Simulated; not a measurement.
## Co: a changed input and its effect

System: Co (2 atoms in the cell).
Method of the first run: Kohn-Sham DFT of a periodic cell, PBEsol, built-in PAW, spin-polarised.

The structure derives from a Materials Project entry. Text and figures count atoms from 1; the logs count them from 0 in places.

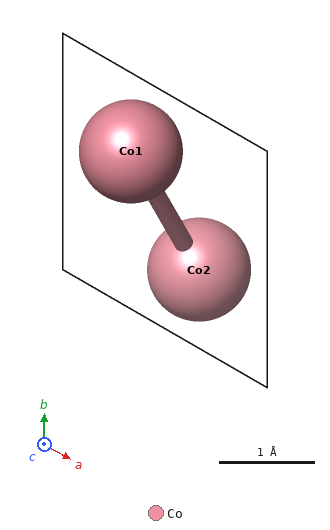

The starting structure (ball-and-stick view of the cell of the calculation, along the c axis; atoms are numbered from 1 in the order of the input). An atom can appear more than once, as a periodic image. Near neighbours in the periodic cell (some may lie outside the picture): Co has 12 Co at 2.42 to 2.55 Å.

Input file, the first run:
```yaml
crystal:
  lattice:
    - [2.4873648738, 0.0, 0.0]
    - [-1.2436824369, 2.1541211692, 0.0]
    - [0.0, 0.0, 4.0632895034]
  atoms:
    - { symbol: Co, position: [0.3333333333, 0.6666666667, 0.740139], spin: 2.0 }
    - { symbol: Co, position: [0.6666666667, 0.3333333333, 0.259861], spin: 2.0 }
hamiltonian:
  xc: pbesol
  pseudopotentials: { kind: paw }
magnetization:
  spin_polarized: true
kpoints:
  mp_grid: { grid: [12, 12, 7] }
scf:
  occupations: { method: fermi_dirac, width: 0.05 }
output:
  forces: true
  stress: true
  eigenvalues: true
  write_density: true
  write_potential: true
  elf: true
  volumetric_format: npy
relax:
  f_tol: 0.01
  max_steps: 40
  cell: { stress_tol: 0.05 }
```

Launched with:
```bash
dft run input.yaml --threads 2 --pin off --max-ram 5632MiB --backend cpu --events-out ev --progress --plain --runs-dir out
```

Hardware: 2 threads of Arm Neoverse V1, 112 GiB of memory available, shared host.

Output, shortened to warnings, some set-up lines, iterations and results (the first run):
```
Basis set: ecut = 420 eV, 391 PW (Γ), exchange–correlation on 36×36×60 points (8 copies of the dense FFT grid, shifted against one another)
Symmetry: 12 space group operations
k-points: 112 of 1008
Initial density: superposition of atomic densities (chi_scale 0.1, normalization cell)
[...]
SCF iter   1: F=—  HF=-10185.616859 eV  |F-HF|=—  |Δ(HF+E_count)|=         —  Δρ=9.85e-2 (↑5.72e-2 ↓9.85e-2)  dr2=2.99e0  dr2_m=1.06e-1  M=3.600 μB ∫|m|=3.751 μB  β_m=0.30  …
SCF iter   2: F=—  HF=-10184.633020 eV  |F-HF|=—  |Δ(HF+E_count)|=   9.84e-1  Δρ=3.72e-2 (↑1.14e-2 ↓3.72e-2)  dr2=2.45e-1  dr2_m=8.25e-2  M=3.587 μB ∫|m|=3.776 μB  β_m=0.35  …
SCF iter   3: F=—  HF=-10185.152663 eV  |F-HF|=—  |Δ(HF+E_count)|=         —  Δρ=1.30e-2 (↑1.30e-2 ↓9.00e-3)  dr2=1.60e-2  dr2_m=1.28e-2  M=3.452 μB ∫|m|=3.676 μB  β_m=0.35  …
SCF iter   4: F=—  HF=-10185.513331 eV  |F-HF|=—  |Δ(HF+E_count)|=   3.61e-1  Δρ=7.40e-3 (↑7.40e-3 ↓7.35e-3)  dr2=8.21e-3  dr2_m=6.23e-3  M=3.408 μB ∫|m|=3.651 μB  β_m=0.57  …
SCF iter   5: F=—  HF=-10185.873965 eV  |F-HF|=—  |Δ(HF+E_count)|=   3.61e-1  Δρ=9.77e-3 (↑3.52e-3 ↓9.77e-3)  dr2=1.66e-2  dr2_m=5.27e-3  M=3.312 μB ∫|m|=3.593 μB  β_m=0.50  …
[... 73 lines ...]
SCF iter   5: F=—  HF=-10185.987871 eV  |F-HF|=—  |Δ(HF+E_count)|=  1.55e-10  Δρ=2.94e-7 (↑1.19e-7 ↓2.94e-7)  dr2=1.33e-11  dr2_m=5.80e-12  M=3.131 μB ∫|m|=3.405 μB  β_m=0.78 …
SCF iter   6: F=—  HF=-10185.987871 eV  |F-HF|=—  |Δ(HF+E_count)|=  1.66e-10  Δρ=1.35e-7 (↑8.93e-8 ↓1.35e-7)  dr2=1.16e-12  dr2_m=2.17e-12  M=3.131 μB ∫|m|=3.405 μB  β_m=0.89 …
SCF iter   7: F=-10185.987871 eV  HF=-10185.987871 eV  |F-HF|=0.00e0  |Δ(HF+E_count)|=  2.18e-11  Δρ=3.14e-8 (↑3.14e-8 ↓2.09e-8)  dr2=2.87e-13  dr2_m=6.02e-15  M=3.131 μB …
SCF 8 converged in 7 iterations: F = -10185.987871 eV  dr2 = 2.87e-13
relax step   8: F+E_penalty+E_count = -10185.98787082 eV  Δ(F+E_penalty+E_count) = +1.152e-5 eV  max|allowed force component| = 8.412e-5 eV/Å  Δτ_max = 0.0000 Å  P = -0.003 …
basis re-selected at this cell: Δ(F+E_penalty+E_count) = +1.152e-5 eV, ΔP = -0.000 GPa vs the last step (what re-selecting the basis moved, of the pressure what is left beyond the Pulay correction that the steps carried, after the strain that the cell walked since its last selection, with what the …
SCF converged after 7 iterations
Magnetization: 3.1308 μB (18.5654 up, 15.4346 down)
Absolute magnetization: 3.4062 μB (∫|ρ↑−ρ↓|, with the PAW one-centre terms)
Spin contamination: 0.0450 ħ² per cell (⟨S²⟩ above its minimum at these occupations)
Per-site moments (μB) at R_I (Å): [(1.6291910641028182, 1.0055479047404472), (1.6291910641028193, 1.0055479047404472)]
Free energy (F): -10185.987871 eV
Harris-Foulkes:  -10185.987871 eV  (|F-HF|=0.00e0)
Internal energy: -10185.972421 eV  (E = F + TS)
E sigma→0 (E₀):  -10185.980146 eV
Entropy (-TS):   -0.015450 eV (-7.725 meV/atom)
Fermi energy:    19.543846 eV
--- Per-component energies (eV) ---
  E_band       = -457.468332
  E_kinetic    = 910.194841
  E_local      = -5533.659137  (includes V_loc(G=0)·N_el)
  E_nonlocal   = 910.994033
  E_hartree    = 2319.630241
  E_xc         = -316.463236
  E_vxc        = -410.309994  (∫ρ·V_xc dr)
  E_paw        = -2965.103131  (= ΣΔE_a)
  E_vpaw       = -973.948622  (= ΣTr[D̂ρ^β])
  E_aug_tail   = 0.000117  (compensation charges beyond the density's cutoff)
  E_ewald      = -5511.942988
  E_core_change = 0.376838  (= ΣΔE_core)
  E_smearing   = -0.015450  (= −TS)
  E_closure    = 0.000000  (closes the sum)
  Σ components = -10185.987871   (vs F -10185.987871, Δ=0.00e0)
--- Forces (eV/Å), atoms counted from 1 ---
  atom   1  Co     0.00000000    -0.00000000     0.00008412
  atom   2  Co    -0.00000000     0.00000000    -0.00008412
  max |Σ_I F_I| component: 9.25e-18 eV/Å
--- Stress (GPa, compression-positive) ---
       -0.002772       0.000000       0.000000
        0.000000      -0.002772      -0.000000
        0.000000      -0.000000      -0.003976
  P = ⅓ Tr σ = -0.0032 GPa (-0.032 kbar)
--- Relaxed structure (6 steps of the walk, 6 accepted, 2 SCFs on fresh bases) ---
  F+E_penalty+E_count = -10185.98787082 eV   max|allowed force component| = 8.412e-5 eV/Å   (the final SCF, on the basis selected at the relaxed cell)
  cell:  # Å, volume = 20.7347 Å³
    - [2.4574763109623476, 4.820673731596442e-34, -6.688066203144763e-18]
[...]
```

The input of the second run differs as follows (lines with − go, lines with + come):
```diff
+  dispersion: d3bj
-  write_density: true
-  write_potential: true
-  elf: true
-  volumetric_format: npy
```

How does the second run compare with the first run?

The total energies belong to different models, so their difference says nothing on which is more stable or more accurate. The net moment of the cell goes from 3.13 to 3.05 μB. The volume per atom goes from 10.37 to 10.10 Å³. The SCF takes 66 iterations over all geometry steps against 67.

Output, shortened to warnings, some set-up lines, iterations and results (the second run):
```
Basis set: ecut = 420 eV, 391 PW (Γ), exchange–correlation on 36×36×60 points (8 copies of the dense FFT grid, shifted against one another)
Symmetry: 12 space group operations
k-points: 112 of 1008
Initial density: superposition of atomic densities (chi_scale 0.1, normalization cell)
[...]
SCF iter   1: F=—  HF=-10186.375432 eV  |F-HF|=—  |Δ(HF+E_count)|=         —  Δρ=9.85e-2 (↑5.72e-2 ↓9.85e-2)  dr2=2.99e0  dr2_m=1.06e-1  M=3.600 μB ∫|m|=3.751 μB  β_m=0.30  …
SCF iter   2: F=—  HF=-10185.391593 eV  |F-HF|=—  |Δ(HF+E_count)|=   9.84e-1  Δρ=3.72e-2 (↑1.14e-2 ↓3.72e-2)  dr2=2.45e-1  dr2_m=8.25e-2  M=3.587 μB ∫|m|=3.776 μB  β_m=0.35  …
SCF iter   3: F=—  HF=-10185.911236 eV  |F-HF|=—  |Δ(HF+E_count)|=         —  Δρ=1.30e-2 (↑1.30e-2 ↓9.00e-3)  dr2=1.60e-2  dr2_m=1.28e-2  M=3.452 μB ∫|m|=3.676 μB  β_m=0.35  …
SCF iter   4: F=—  HF=-10186.271904 eV  |F-HF|=—  |Δ(HF+E_count)|=   3.61e-1  Δρ=7.40e-3 (↑7.40e-3 ↓7.35e-3)  dr2=8.21e-3  dr2_m=6.23e-3  M=3.408 μB ∫|m|=3.651 μB  β_m=0.57  …
SCF iter   5: F=—  HF=-10186.632537 eV  |F-HF|=—  |Δ(HF+E_count)|=   3.61e-1  Δρ=9.77e-3 (↑3.52e-3 ↓9.77e-3)  dr2=1.66e-2  dr2_m=5.27e-3  M=3.312 μB ∫|m|=3.593 μB  β_m=0.50  …
[... 72 lines ...]
SCF iter   6: F=—  HF=-10186.795345 eV  |F-HF|=—  |Δ(HF+E_count)|=  1.20e-10  Δρ=5.77e-7 (↑5.77e-7 ↓4.52e-7)  dr2=1.03e-10  dr2_m=7.56e-13  M=3.055 μB ∫|m|=3.317 μB  β_m=0.59 …
SCF iter   7: F=—  HF=-10186.795345 eV  |F-HF|=—  |Δ(HF+E_count)|=  3.82e-11  Δρ=9.30e-8 (↑4.70e-8 ↓9.30e-8)  dr2=2.61e-12  dr2_m=2.13e-13  M=3.055 μB ∫|m|=3.317 μB  β_m=0.76 …
SCF iter   8: F=-10186.795345 eV  HF=-10186.795345 eV  |F-HF|=0.00e0  |Δ(HF+E_count)|=  1.46e-11  Δρ=3.70e-8 (↑2.29e-8 ↓3.70e-8)  dr2=3.72e-13  dr2_m=1.32e-14  M=3.055 μB …
SCF 8 converged in 8 iterations: F = -10186.795345 eV  dr2 = 3.72e-13
relax step   8: F+E_penalty+E_count = -10186.79534465 eV  Δ(F+E_penalty+E_count) = +8.596e-6 eV  max|allowed force component| = 2.498e-4 eV/Å  Δτ_max = 0.0000 Å  P = -0.004 …
basis re-selected at this cell: Δ(F+E_penalty+E_count) = +8.596e-6 eV, ΔP = -0.000 GPa vs the last step (what re-selecting the basis moved, of the pressure what is left beyond the Pulay correction that the steps carried, after the strain that the cell walked since its last selection, with what the …
SCF converged after 8 iterations
Magnetization: 3.0545 μB (18.5273 up, 15.4727 down)
Absolute magnetization: 3.3186 μB (∫|ρ↑−ρ↓|, with the PAW one-centre terms)
Spin contamination: 0.0415 ħ² per cell (⟨S²⟩ above its minimum at these occupations)
Per-site moments (μB) at R_I (Å): [(1.5884595224255897, 0.9969276180906044), (1.58845952242559, 0.9969276180906044)]
Free energy (F): -10186.795345 eV
Harris-Foulkes:  -10186.795345 eV  (|F-HF|=0.00e0)
Internal energy: -10186.780857 eV  (E = F + TS)
E sigma→0 (E₀):  -10186.788101 eV
Entropy (-TS):   -0.014487 eV (-7.244 meV/atom)
Fermi energy:    20.170818 eV
--- Per-component energies (eV) ---
  E_band       = -437.499895
  E_kinetic    = 912.053070
  E_local      = -5457.730325  (includes V_loc(G=0)·N_el)
  E_nonlocal   = 910.993757
  E_hartree    = 2291.453614
  E_xc         = -317.129444
  E_vxc        = -411.201610  (∫ρ·V_xc dr)
  E_paw        = -2965.361225  (= ΣΔE_a)
  E_vpaw       = -974.522208  (= ΣTr[D̂ρ^β])
  E_aug_tail   = 0.000133  (compensation charges beyond the density's cutoff)
  E_ewald      = -5560.619099
  E_disp       = -0.818178  (pairwise vdW)
  E_core_change = 0.376838  (= ΣΔE_core)
  E_smearing   = -0.014487  (= −TS)
  E_closure    = -0.000000  (closes the sum)
  Σ components = -10186.795345   (vs F -10186.795345, Δ=0.00e0)
--- Forces (eV/Å), atoms counted from 1 ---
  atom   1  Co    -0.00000000     0.00000000    -0.00024979
  atom   2  Co    -0.00000000    -0.00000000     0.00024979
  max |Σ_I F_I| component: 1.39e-17 eV/Å
--- Stress (GPa, compression-positive) ---
       -0.004732       0.000000      -0.000000
        0.000000      -0.004732       0.000000
       -0.000000       0.000000      -0.004010
  P = ⅓ Tr σ = -0.0045 GPa (-0.045 kbar)
--- Relaxed structure (6 steps of the walk, 6 accepted, 2 SCFs on fresh bases) ---
  F+E_penalty+E_count = -10186.79534465 eV   max|allowed force component| = 2.498e-4 eV/Å   (the final SCF, on the basis selected at the relaxed cell)
  cell:  # Å, volume = 20.1951 Å³
[...]
```

The two runs side by side:

```csv
quantity,the first run,the second run
outcome,converged,converged
free energy per atom (eV),−5092.9939,−5093.3977
"energy per atom, smearing taken to zero (eV)",−5092.9901,−5093.3941
gap on the mesh (eV),0.00,0.00
net moment of the cell (μB),3.13,3.05
absolute moment of the cell (μB),3.41,3.32
pressure (GPa),0.00,0.00
volume per atom (Å³),10.37,10.10
largest force (eV/Å),0.000,0.000
SCF iterations,67,66
irreducible k-points,112,112
wall time (shared host),39 s,36 s
```
